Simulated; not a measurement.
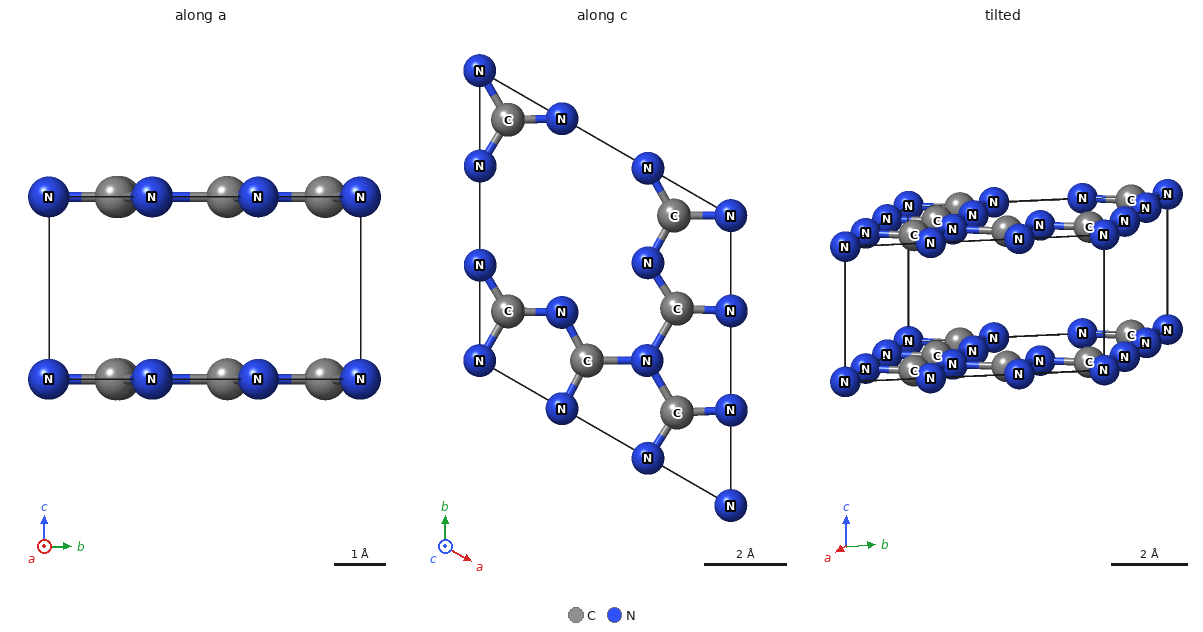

We look at a ball-and-stick model of the crystal along the a axis, along the c axis and slightly off an axis. The box is the conventional unit cell; atoms on or close to its faces, edges and corners are drawn wherever they repeat.

Cell constants: a = 7.142 Å, b = 7.142 Å, c = 3.619 Å, α = 90.00°, β = 90.00°, γ = 120.00°.

The bonds drawn are C–N up to 1.71 Å (cut-off distances).

> What is the formula unit?

C3N4. The cell holds 6 C, 8 N, counting shared atoms by their share.

> Give the space group.

P-6m2 (No. 187), with C on 3j, C on 3j, N on 1e, N on 6l and N on 1a.

> Which atoms are bonded to C?

Each C has three N in a distorted trigonal planar arrangement at about 1.3 to 1.5 Å.

> Describe the bonded network.

The bonds build C3N4 layers parallel to (001).

The structure was taken from a structure listed in the Materials Project. Earlier steps of the study may have refined or changed the cell and positions. It was run through an electronic-structure code as a DFT input.

The PBE single point behind this (14 atoms in its input) took 15 s of wall time on one thread of Intel Xeon at 2.5 GHz (Skylake/Cascade Lake), with a peak memory of 0.38 GiB. The host was shared with other jobs. The program was a development build.
